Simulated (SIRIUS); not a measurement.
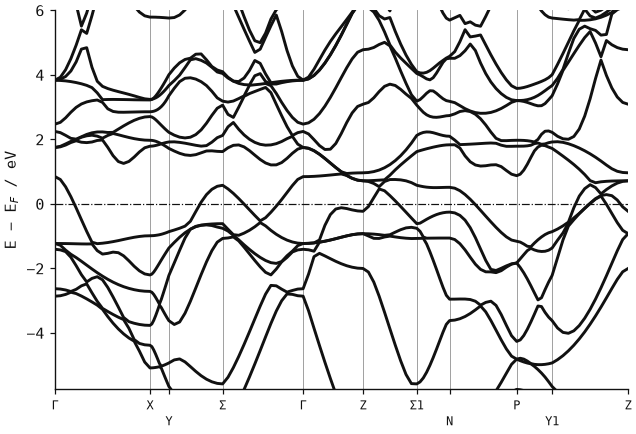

Band structure. Energies are counted from the Fermi level. The path runs straight from each named point to the next.

Which Bravais lattice do the labels of the path belong to?

Answer. A body-centred tetragonal lattice: the path Γ–X–Y–Σ–Γ–Z–Σ1–N–P–Y1–Z runs through the special points of its Brillouin zone.

The material is TiAl₃, space group I4/mmm, 4 atoms in the primitive cell; a = 3.822 Å, c = 8.561 Å (tetragonal axes).

Level of theory: PBE, all-electron FP-LAPW, no spin polarisation, no spin-orbit coupling, 10×10×10 k mesh, Fermi-Dirac smearing of 0.05 eV; code SIRIUS 7.12.0.

Is there a gap at the Fermi level?

Answer. A metal: 3 bands cross the Fermi level along this path.

Which levels at Y lie nearest to the Fermi level?

Answer. At Y the nearest levels lie 0.86 eV below and 1.72 eV above the Fermi level.

The cell comes from a database of computed structures, and whether it is the stable form of this composition wasn't checked. Bands are joined in order of energy, so crossings between the computed points show as kinks or gaps. In reduced coordinates of the cell that was run, X is (0, 0, 0.5), Y is (−0.1, 0.1, 0.5), Σ is (−0.3, 0.3, 0.3), Z is (0.5, 0.5, −0.5), Σ1 is (0.3, 0.7, −0.3), N is (0, 0.5, 0), P is (0.25, 0.25, 0.25) and Y1 is (0.5, 0.5, −0.1).

Time and hardware: the PBE band structure behind this (4 atoms in its input) needed 10 min (wall time) on one thread of AMD EPYC 7R43 (Zen 3). The host was shared, so the time is rough.
